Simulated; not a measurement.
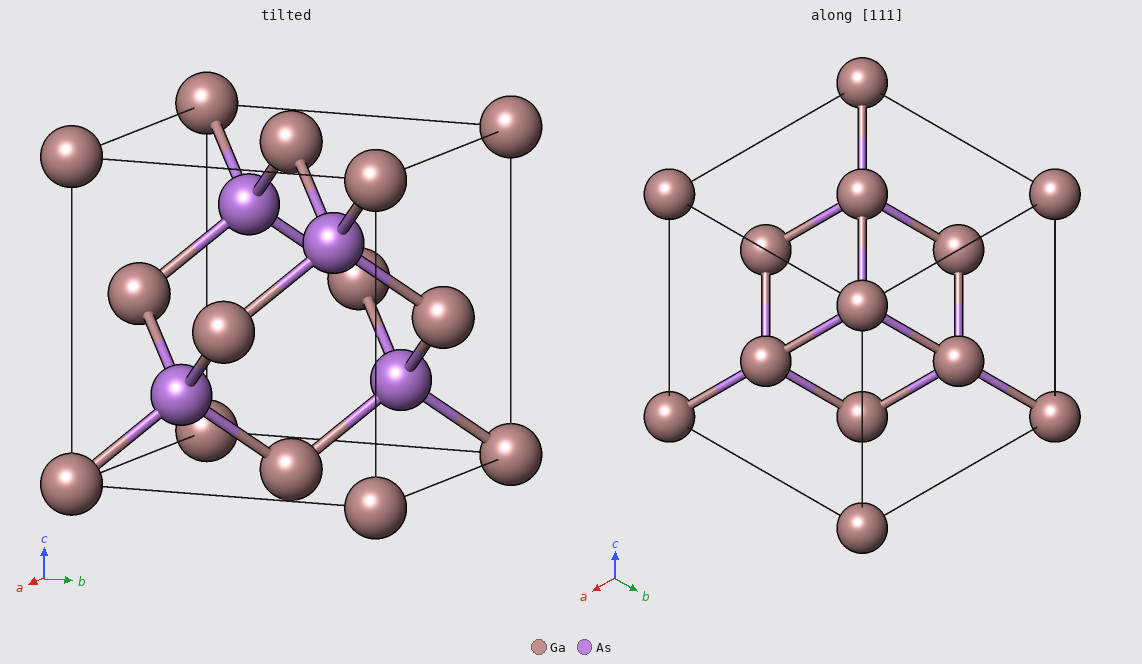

The crystal in a ball-and-stick representation, seen slightly off an axis and along [111]. One conventional unit cell is outlined, and atoms on its boundary appear in each equivalent place. Cell: a = 5.659 Å, b = 5.659 Å, c = 5.659 Å, α = 90.00°, β = 90.00°, γ = 90.00°.

- The solid is GaAs.
- The symmetry is that of F-43m (No. 216), on a face-centred cubic lattice.
- It belongs to the family called zinc blende (sphalerite type).
- Counting shared atoms by their share gives 4 Ga, 4 As, or 8 atoms.
- Each Ga has four As in a tetrahedral arrangement at about 2.5 Å. Each As atom has four Ga in a tetrahedral arrangement at about 2.5 Å around it.
- The bonds build a three-dimensional framework.

The cell started as a structure as deposited in the Crystallography Open Database. Earlier steps of the study may have refined or changed the cell and positions. A calculation with the program used it as input.

Timing: a run of the PBEsol phonon calculation behind this needed 25 min of wall time on one thread of Arm Neoverse V1, with a peak memory of 2.1 GiB. The host was shared, and the program was a development build.
